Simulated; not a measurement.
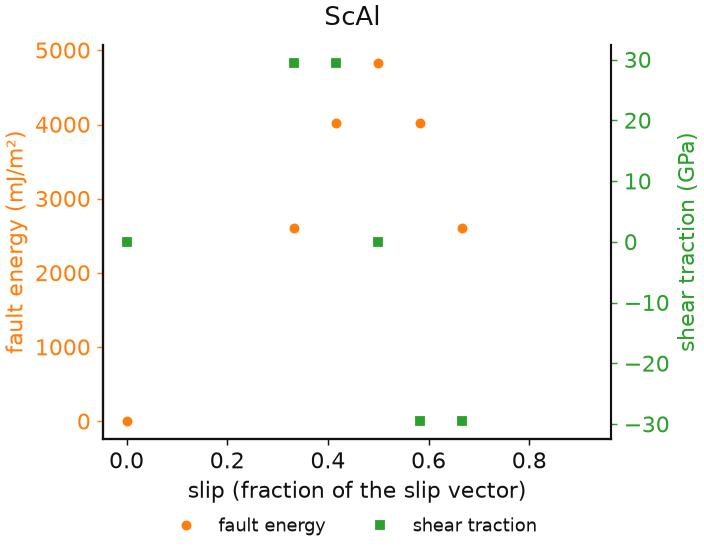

Plotted: fault energy and shear traction against slip for ScAl, space group Cmcm (No. 63).

Starting cell:
```
CELL_PARAMETERS angstrom
-3.29071 0.00000 0.00000
0.00000 0.00000 -4.33681
0.00000 -11.01727 0.00000
ATOMIC_POSITIONS crystal
Sc 0.00000 0.75000 0.58726
Sc 0.50000 0.75000 0.08726
Sc 0.00000 0.25000 0.91274
Sc 0.50000 0.25000 0.41274
Al 0.00000 0.75000 0.31960
Al 0.50000 0.75000 0.81960
Al 0.00000 0.25000 0.18040
Al 0.50000 0.25000 0.68040
```

How it was computed, with an electronic-structure code: rigid slide of a crystal across a plane by tilting cell vector c, one fault a cell, unrelaxed, by plane-wave density functional theory with PAW datasets, free energies less that of the undisturbed cell; scalar-relativistic. Level: PBEsol, no spin polarisation.

- wave cutoff: 420 eV
- k mesh: 14×11×5
- occupations: Gaussian
- smearing width: 0.15 eV
- k shift: (0, 0, 0) (mesh steps)
- start: relaxed
- height of the cut: 0 (fraction of cell vector c)
- slip vector: (1, -1) (multiples of cell vectors a and b)

The points at slip 0.5833, 0.6667, 0.75, 0.8333 and 0.9167 follow from computed ones by symmetry.

The points at slip 0.0833, 0.1667, 0.2500, 0.7500, 0.8333 and 0.9167 are left out of the plot. What values does the calculation give there?

| slip (fraction of the slip vector) | fault energy (mJ/m²) | shear traction (GPa) |
| --- | --- | --- |
| 0.0833 | 156.3 | 7.10 |
| 0.1667 | 656.2 | 14.81 |
| 0.2500 | 1470.5 | 20.99 |
| 0.7500 | 1470.5 | −20.99 |
| 0.8333 | 656.2 | −14.81 |
| 0.9167 | 156.3 | −7.10 |

Note: atoms far too close at some points of the scan.

Time and hardware: 7 of the runs behind this (PBEsol single point; inputs of 8 atoms) took 11 to 36 s of wall time each (median 34 s), on 2 threads of Intel Xeon 6975P-C (Granite Rapids). Launch command: `dft run input.yaml --threads 2 --pin off --max-ram 5120MiB --backend cpu --events-out ev --progress --plain --runs-dir out`. The hosts were shared, and the program was a development build.
